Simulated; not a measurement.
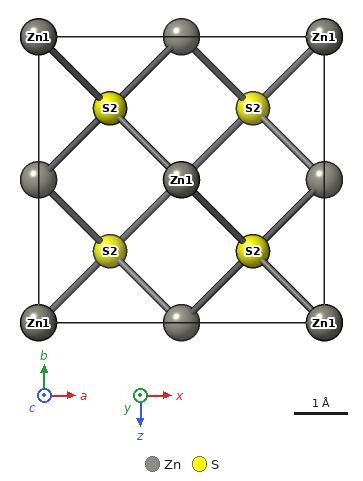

Crystalline ZnS (F-43m): the cell is strained equally along x and y and separately along z, with the atoms kept at their fractional coordinates. x, y and z are the Cartesian axes of the input. The picture shows the reference cell. Style: ball-and-stick. Shown: the conventional cell (4 times the calculation's cell), along the c axis. Lengths and directions refer to the drawn axes.

Level of theory: DFT PBE, scalar-relativistic, plane waves, PAW. (plane-wave cutoff 420 eV; k-point mesh 10 × 10 × 10; occupations gaussian; smearing width 0.05 eV; no spin polarisation). Energies (free energies at the smearing named) are counted from the cell as listed in its source, which wasn't relaxed.

Input file:
```yaml
crystal:
  lattice:
    - [0.0, 2.70465, 2.70465]
    - [2.70465, 0.0, 2.70465]
    - [2.70465, 2.70465, 0.0]
  atoms:
    - { symbol: Zn, position: [0.0, 0.0, 0.0] }
    - { symbol: S, position: [0.75, 0.75, 0.75] }
basis:
  ecutwfc: 420
kpoints:
  mp_grid: { grid: [10, 10, 10] }
hamiltonian:
  xc: pbe
scf:
  occupations: { method: gaussian, width: 0.05 }
output:
  forces: true
  stress: true
  eigenvalues: true
```

Command:
```bash
dft run input.yaml --threads 1 --pin off --max-ram 1228MiB --backend cpu --events-out ev --progress --plain --runs-dir out
```

**Predict the energy profile on a grid with rows −0.030, −0.015, 0.000, 0.015, 0.030 and columns −0.030, −0.015, 0.000, 0.015, 0.030 (strain along x and y; strain along z).**

Rows: strain along x and y; columns: strain along z; values in meV/atom.

```tsv
	−0.030	−0.015	0.000	0.015	0.030
−0.030	56.7	41.4	29.6	21.2	16.1
−0.015	28.3	17.5	9.8	5.2	3.6
0.000	10.9	4.0	0.0	−1.1	0.5
0.015	3.3	0.0	−0.7	1.2	5.7
0.030	4.7	4.5	6.8	11.5	18.5
```

In pairs of (strain along x and y; strain along z): the lowest computed point lies at (0.000, 0.015) (−1.1 meV/atom), the highest at (−0.030, −0.030) (56.7 meV/atom). The valley is tilted: raising the in-plane strain is made harder by raising the strain along z. Over the ranges scanned the energy rises more along the first axis, the in-plane strain. The pressure runs from −4.1 GPa at (0.030, 0.030) to 9.8 GPa at (−0.030, −0.030).

As a map, interpolated between the computed points (dots):

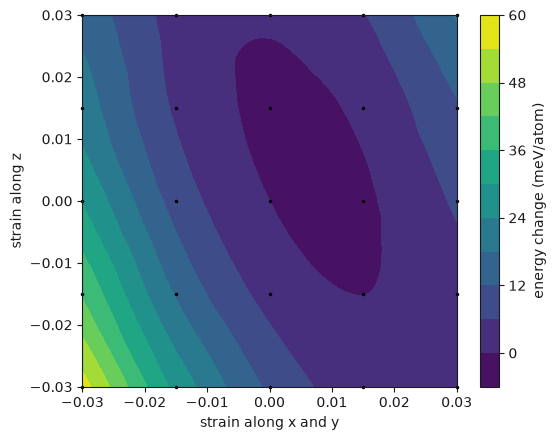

Timing: 25 of the runs behind this (PBE single point; inputs of 2 atoms) took 1.5 to 3.7 s of wall time each (median 3.4 s), on one thread of Intel Xeon 6975P-C (Granite Rapids), where recorded. Some hosts were shared, and the program was a development build.
